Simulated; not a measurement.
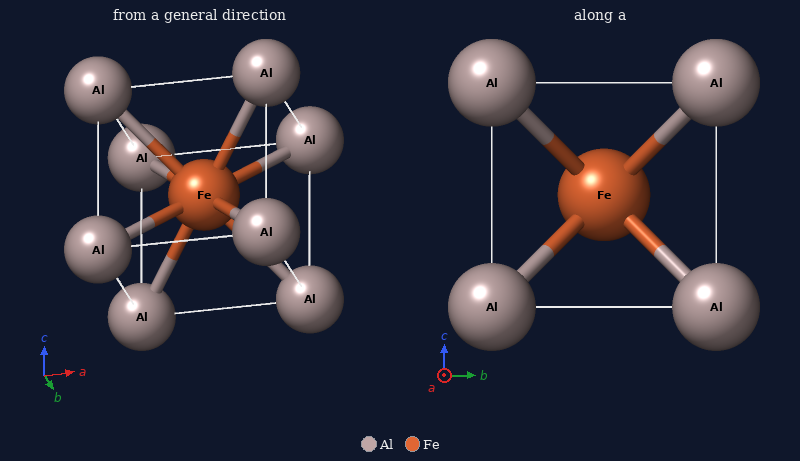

An orthographic ball-and-stick view of the structure, from a general direction and along the a axis. One conventional unit cell is framed, with atoms on its boundary repeated.

Bonds shown: Al–Fe up to 2.64 Å (cut-off distances).

Question: What is the chemical formula?

Answer: AlFe. The cell holds 1 Al, 1 Fe, counting shared atoms by their share.

Question: What kind of lattice is this?

Answer: Primitive cubic.

Question: Name the structure type.

Answer: Caesium chloride (CsCl, B2) type.

Question: What lies around Fe?

Answer: Each Fe has eight Al in a cubic arrangement. Some metal-metal contacts may not be counted.

Question: In how many dimensions do the bonds extend?

Answer: The bonds build a three-dimensional framework.

The initial geometry was a structure based on an entry of the Crystallography Open Database. The cell was then strained or its atoms displaced on purpose. A calculation with the program used it as input.

At this level of theory the cell isn't at rest (compressed, at 32 GPa), so its distances can differ from those at equilibrium, the more so the softer the solid.

The PBEsol single point behind this (2 atoms in its input) needed 8.1 s on one thread of Arm Neoverse V1, with a peak memory of 0.34 GiB. Command: `dft run input.yaml --threads 1 --pin off --max-ram 2560MiB --backend cpu --events-out ev --progress --plain --runs-dir out`. The host was shared with other jobs. The program was a development build.
